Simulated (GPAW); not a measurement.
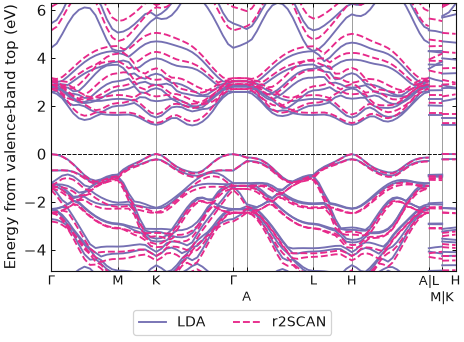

Band structures of MoWSe4, space group P-6m2, 6 atoms in the cell (a = 3.328 Å, c = 14.323 Å (hexagonal axes)), by two methods on the same cell. Each is counted from its own valence-band top.

**What changes from one method to the other?**

LDA gives a gap of 1.19 eV along the path and r2SCAN gives a gap of 1.29 eV along the path. Over the top 3 filled bands the two differ by 0.07 eV on average.

Settings. LDA: the program's PAW data sets (release 1.2.1) made for this functional, no spin polarisation, no spin-orbit coupling, 6×6×2 k mesh, 600 eV cutoff, Fermi-Dirac smearing of 0.05 eV (GPAW). r2SCAN: GPAW PAW data sets (gpaw-data 1.2.1), no spin polarisation, no spin-orbit coupling, 6×6×2 k mesh, 600 eV cutoff, Fermi-Dirac smearing of 0.05 eV (GPAW 26.7.0).

Bands are joined in order of energy. The cell is at −7 GPa in LDA and −2 GPa in r2SCAN. Spin-orbit coupling is left out, which matters for W, Mo and Se. LDA, GGA and most meta-GGA functionals understate gaps. The cell comes from a database of computed structures, and whether it is the stable form of this composition wasn't checked. r2SCAN: the PAW data sets were made with another functional.

Wall-clock times with 6 atoms in the input: LDA band structure, 5.8 min on one thread of Arm Neoverse V1; r2SCAN band structure, 11 min on one thread of Arm Neoverse V2. This isn't a like-for-like benchmark. The hosts were shared with other jobs.
